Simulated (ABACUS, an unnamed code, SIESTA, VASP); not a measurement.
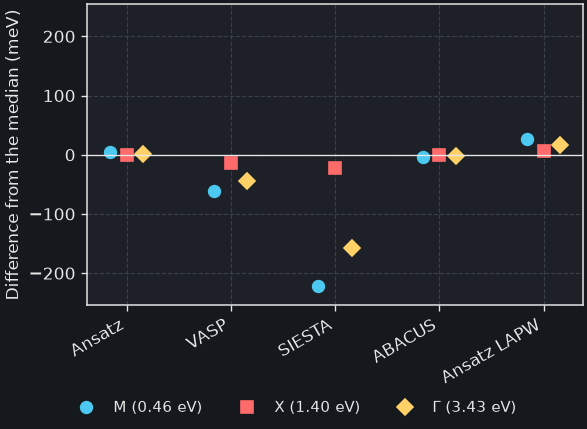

Lowest conduction level at each named k point, counted from the valence-band top at M, for PtS, space group P4_2/mmc (No. 131), 4 atoms in the cell; a = 3.494 Å, c = 6.116 Å (tetragonal axes). Five runs by four programs used PBE (no spin polarisation, no spin-orbit coupling) on the same cell and 8×8×5 k mesh. The plot shows each result less the median of the plane-wave and all-electron runs, which the legend gives.

> What spread should one expect between these programs?

The plane-wave and all-electron programs (unnamed code, unnamed-code LAPW, ABACUS and VASP) agree within 89 meV at these points; their potentials differ as well, also in the shells treated as valence. SIESTA departs by up to −221 meV (at M).

| program | kind | valence electrons | M (eV) | X (eV) | Γ (eV) |
| --- | --- | --- | --- | --- | --- |
| unnamed code | plane waves | 48 | 0.464 | 1.405 | 3.436 |
| VASP | plane waves | 32 | 0.398 | 1.391 | 3.390 |
| SIESTA | local basis | 48 | 0.239 | 1.382 | 3.276 |
| ABACUS | plane waves | 48 | 0.456 | 1.405 | 3.432 |
| unnamed-code LAPW | all-electron | – | 0.486 | 1.411 | 3.451 |

Settings. Unnamed-code PAW, 420 eV cutoff, Fermi-Dirac smearing of 0.05 eV (unnamed code). VASP PAW PBE potentials, release 64 (Pt, S), 520 eV cutoff, Fermi-Dirac smearing of 0.05 eV (VASP 6.6.1). PseudoDojo 0.4 standard (PBE files), Fermi-Dirac smearing of 0.05 eV (SIESTA 5.4.2). PseudoDojo NC SR 0.4.1 PBE standard, 1143 eV cutoff, Fermi-Dirac smearing of 0.05 eV (ABACUS 3.10.1). all-electron LAPW, Fermi-Dirac smearing of 0.05 eV (unnamed code).

Spin-orbit coupling is left out, which matters for Pt. LDA, GGA and most meta-GGA functionals understate gaps. The cell comes from a database of computed structures, and whether it is the stable form of this composition wasn't checked. SIESTA: the basis of atomic orbitals isn't converged, which shifts gaps and empty levels.

Wall times with 4 atoms in the input: PBE single point in the unnamed code (2 runs), 3.1 to 32 s each on 2 threads. They ran on various Arm Neoverse and Intel Xeon processors. The times give a sense of scale. The hosts were shared, so the times are rough. The unnamed code was a development build.
